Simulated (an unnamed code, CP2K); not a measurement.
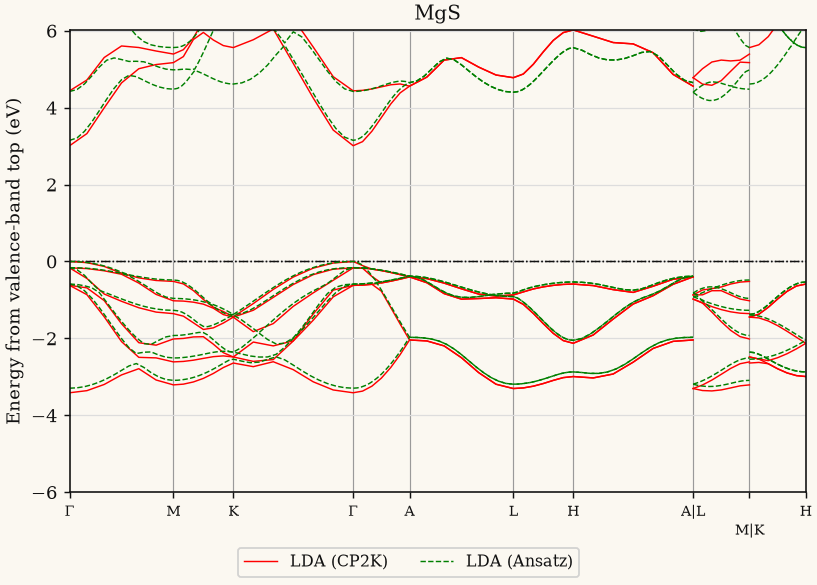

Band structures of wurtzite MgS, space group P6_3mc, 4 atoms in the cell (a = 4.035 Å, c = 6.432 Å (hexagonal axes)), by two programs with one functional on the same cell. Each is counted from its own valence-band top.

**How do the runs compare?**

LDA (CP2K) gives a gap of 3.01 eV along the path and LDA (unnamed code) gives a gap of 3.15 eV along the path.

Settings. LDA (CP2K): GTH_POTENTIALS S GTH-PADE-q6, Mg GTH-PADE-q10; TZVP-MOLOPT-PBE-GTH basis, no spin polarisation, no spin-orbit coupling, 8×8×4 k mesh, Fermi-Dirac smearing of 0.05 eV (CP2K). LDA (unnamed code): unnamed-code PAW, no spin polarisation, no spin-orbit coupling, 8×8×4 k mesh, 420 eV cutoff, Fermi-Dirac smearing of 0.05 eV (unnamed code).

LDA, GGA and most meta-GGA functionals understate gaps. The usual form of MgS is rocksalt. LDA (unnamed code): the PAW data sets were made with another functional. LDA (CP2K): the basis of atomic orbitals isn't converged, which shifts gaps and empty levels.

Wall-clock times with 4 atoms in the input: LDA band structure in the unnamed code, 16 s on one thread of Intel Xeon at 2.3 GHz. The hosts were shared with other jobs. The unnamed code was a development build.
